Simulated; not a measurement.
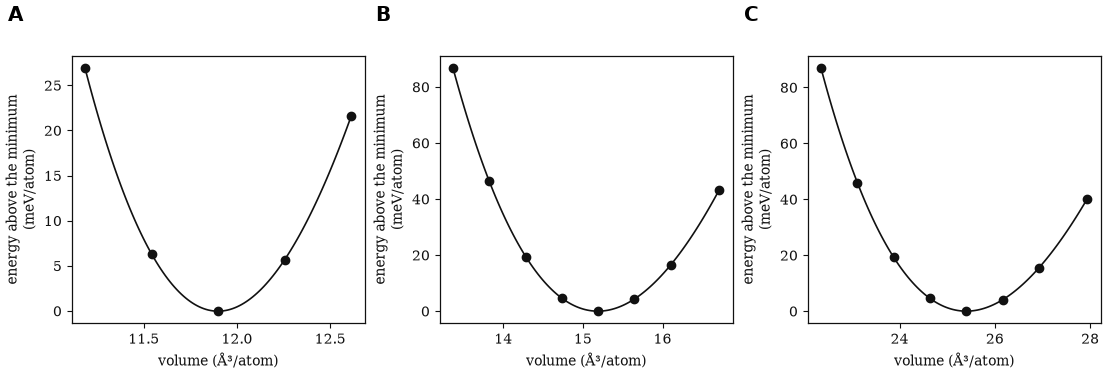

Each panel shows the energy above the minimum against volume for one of these solids: CdS, P6_3mc (No. 186); SiNi, Pnma (No. 62); TiB, F-43m (No. 216).

Computed with an electronic-structure code: third-order Birch-Murnaghan fit to density functional energies at scaled volumes of the given relaxed cell, shape and atoms relaxed at each volume (as far as symmetry leaves them free); energies count from the fitted minimum; plane waves with PAW datasets, Γ-centred k mesh. Level: r2SCAN, no spin polarisation.

Q: Which panel belongs to which solid?

A: A is SiNi (energy above the minimum from 0.0 meV/atom to 26.9 meV/atom, V0 11.9 Å³/atom, B0 180 GPa); B is TiB (energy above the minimum from 0.0 meV/atom to 86.7 meV/atom, V0 15.19 Å³/atom, B0 105 GPa); C is CdS (energy above the minimum from 0.0 meV/atom to 86.9 meV/atom, V0 25.4 Å³/atom, B0 60.3 GPa).

For SiNi, limits of the calculation: no spin polarisation, a magnetic state may lie lower.

Run times: 20 of the runs behind this (inputs of 2 to 8 atoms) took 6.7 s to 9.3 min of wall time each (median 49 s), on 1 to 2 threads of AMD EPYC 7R43 (Zen 3) or Intel Xeon at 2.5 GHz (Skylake/Cascade Lake). The hosts were shared, and the program was a development build.
